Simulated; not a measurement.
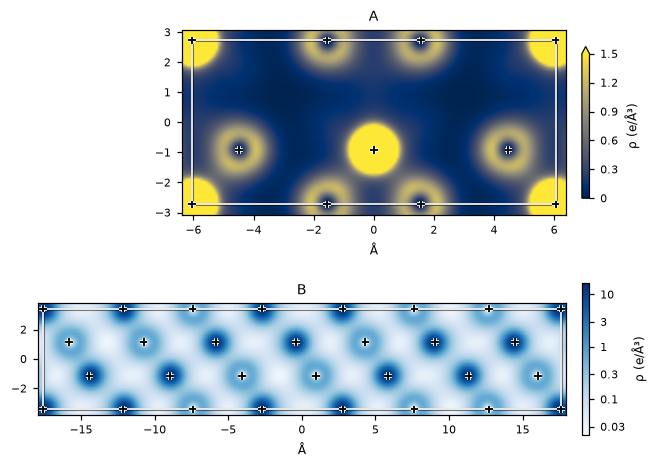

The valence pseudo-density of 2 systems, each on a plane through atoms (crosses mark nuclei in the plane).

Method: DFT PBE+D3(BJ), scalar-relativistic, plane waves, PAW.

System 1: Sn₄P₃, the (110) plane of the conventional cell. Space group R-3m; a structure from a database of computed crystals, not necessarily the ambient phase; computed without spin polarisation.

System 2: MoS₂, the (110) plane of the conventional cell. Space group P6₃/mmc; computed without spin polarisation.

Match each panel to its system.

Answer. Panel A is system 2, MoS₂: the plane holds Mo and S. Mo–S (2.40 Å): ρ at the midpoint is about 0.61 e/Å³. Panel B is system 1, Sn₄P₃: the plane holds Sn and P. Sn–P (2.67 Å): the density is about 0.39 e/Å³ at the midpoint.

Of two timed runs behind this (PBE+D3(BJ) cell relaxation), the shorter needed 54 s of wall time and the longer 11 min, on 1 to 2 threads of Intel Xeon 6975P-C (Granite Rapids) or Intel Xeon at 2.5 GHz (Skylake/Cascade Lake). Shared hosts; development build.
